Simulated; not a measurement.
Given this structure:

```
Ta Si
1.0
     4.76086    0.00000    0.00000
     0.00000    8.24605    0.00000
     0.00000    0.00000   15.11157
Ta Si
12 24
Direct
  0.75000 0.25000 0.13848
  0.75000 0.25000 0.57230
  0.50000 0.00000 0.28309
  0.50000 0.00000 0.71691
  0.75000 0.75000 0.86152
  0.75000 0.75000 0.42770
  0.25000 0.75000 0.13848
  0.25000 0.75000 0.57230
  0.00000 0.50000 0.28309
  0.00000 0.50000 0.71691
  0.25000 0.25000 0.86152
  0.25000 0.25000 0.42770
  0.23890 0.07963 0.13848
  0.23890 0.07963 0.57230
  0.50000 0.65927 0.28309
  0.50000 0.65927 0.71691
  0.76110 0.07963 0.86152
  0.76110 0.07963 0.42770
  0.76110 0.92037 0.13848
  0.76110 0.92037 0.57230
  0.50000 0.34073 0.28309
  0.50000 0.34073 0.71691
  0.23890 0.92037 0.86152
  0.23890 0.92037 0.42770
  0.73890 0.57963 0.13848
  0.73890 0.57963 0.57230
  0.00000 0.15927 0.28309
  0.00000 0.15927 0.71691
  0.26110 0.57963 0.86152
  0.26110 0.57963 0.42770
  0.26110 0.42037 0.13848
  0.26110 0.42037 0.57230
  0.00000 0.84073 0.28309
  0.00000 0.84073 0.71691
  0.73890 0.42037 0.86152
  0.73890 0.42037 0.42770
```

Q: Give a crystallographic description of this input.

A: The compound is TaSi2. The atoms follow space group C222 (No. 21); the Bravais lattice is base-centred orthorhombic. In the cell are 12 Ta, 24 Si, which makes 12 formula units. Numbers of contacts at bonding distance: Ta 8 to 10 (mean 9.3) and Si 6 to 8 (mean 7.3). Some metal-metal contacts may not be counted.

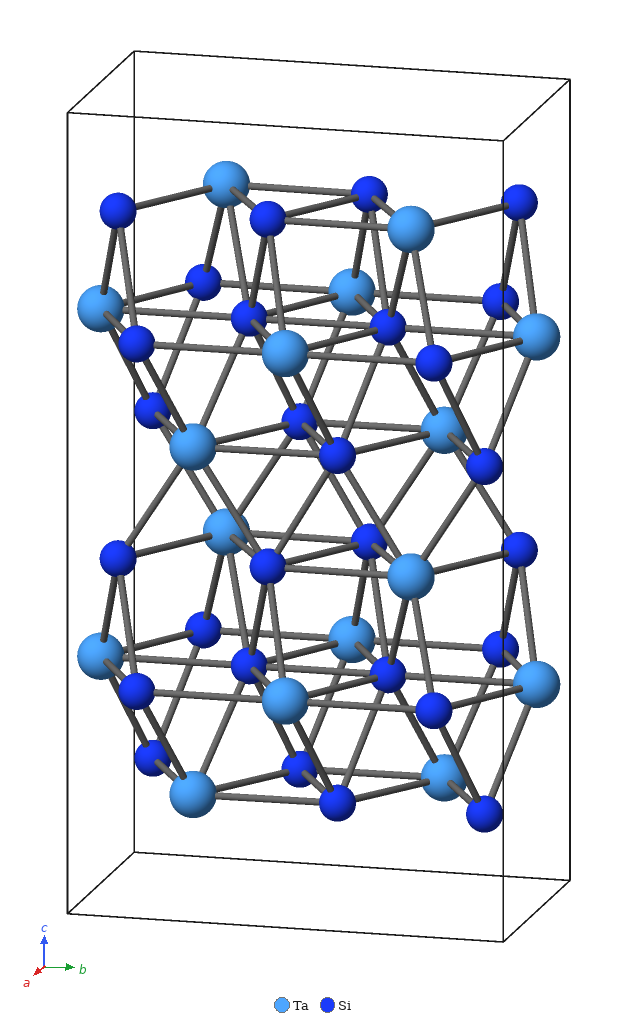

Crystal structure, ball-and-stick style, seen slightly off an axis. The frame is the conventional unit cell; atoms at its boundary are shown with their periodic copies.

The initial geometry was a structure as deposited in the Crystallography Open Database. The crystal was then opened or pressed together across a cut. It was the input of a calculation with the program.

At this level of theory the run's own cell isn't at rest (forces up to 0.8 eV/Å), so its distances can differ from those at equilibrium, the more so the softer the solid.

Timing: the PBEsol single point behind this (18 atoms in its input) needed 77 s of wall time on 2 threads of Arm Neoverse V1, with a peak memory of 1.1 GiB. The command was `dft run input.yaml --threads 2 --pin off --max-ram 5120MiB --backend cpu --events-out ev --progress --plain --runs-dir out`. The host was shared with other jobs. The program was a development build.
